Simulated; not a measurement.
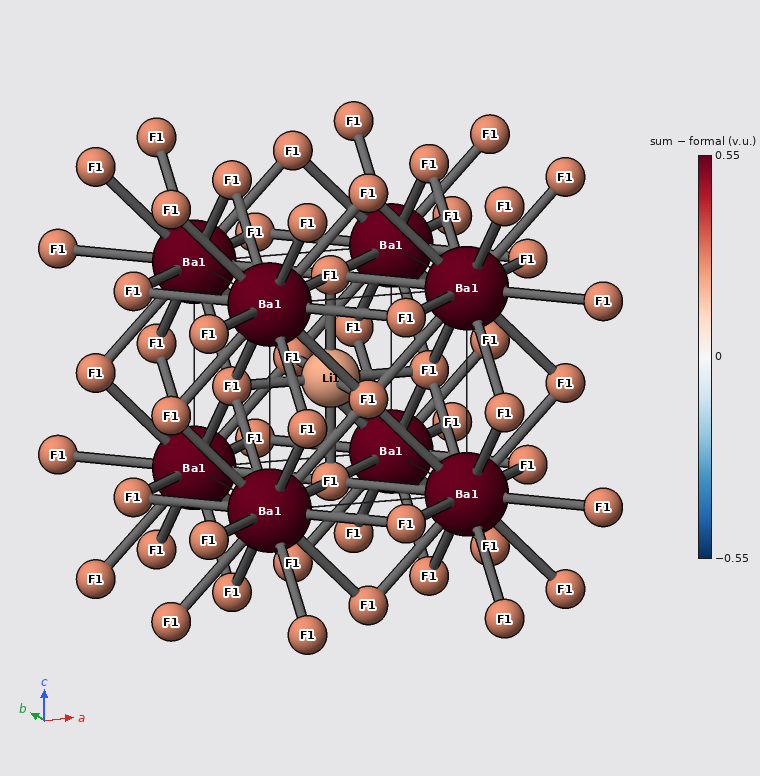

Atoms of BaLiF3 (Pm-3m) coloured by their computed bond-valence sum less the size of their formal valence (view slightly off an axis).

Bond valence s = exp((R0 − d)/b), R0 fitted to published crystal structures with b = 0.37 Å; R0 in Å: Ba2+–F 2.172; Li+–F 1.348.

The cell is taken from coordinates from a relaxation with DFT, LDA, plane waves, PAW.

```yaml
crystal:
  lattice:
    - [3.88784, 0.00000, 0.00000]
    - [0.00000, 3.88784, 0.00000]
    - [0.00000, 0.00000, 3.88784]
  atoms:
    - { symbol: Ba, position: [0.00000, 0.00000, 0.00000] }
    - { symbol: Li, position: [0.50000, 0.50000, 0.50000] }
    - { symbol: F, position: [0.00000, 0.50000, 0.50000] }
    - { symbol: F, position: [0.50000, 0.50000, 0.00000] }
    - { symbol: F, position: [0.50000, 0.00000, 0.50000] }
```

Site labels: Ba1 at 0.000, 0.000, 0.000; Li1 at 0.500, 0.500, 0.500; F1 at 0.000, 0.500, 0.500.

Question: Which site departs most from its formal valence?

Answer: Ba1, whose sum is 2.54 against 2: it is overbonded, its bonds being short for the ion.

Question: Give the sums of all sites.

Answer:
```
site              x, y, z  formal valence  bond-valence sum  difference
 Ba1  0.000, 0.000, 0.000              +2              2.54        0.54
 Li1  0.500, 0.500, 0.500              +1              1.21        0.21
  F1  0.000, 0.500, 0.500              −1              1.25        0.25
```

Question: Is the structure strained by this measure?

Answer: The global instability index (root mean square of the differences over all atoms) is 0.32 v.u.: above 0.2, which by the usual rule of thumb marks a strained structure, or a parameter that doesn't suit the bond. Cells relaxed with LDA tend to have short bonds, which raises the sums.

Timing: the LDA relaxation behind this (5 atoms in its input) took 5.8 s of wall time on 2 threads of AMD EPYC 7R13 (Zen 3), with a peak memory of 0.5 GiB. Launch command: `dft run input.yaml --threads 2 --pin off --max-ram 29491MiB --backend cpu --events-out ev --progress --plain --runs-dir out`. The host was shared, so the time is rough. The program was a development build.
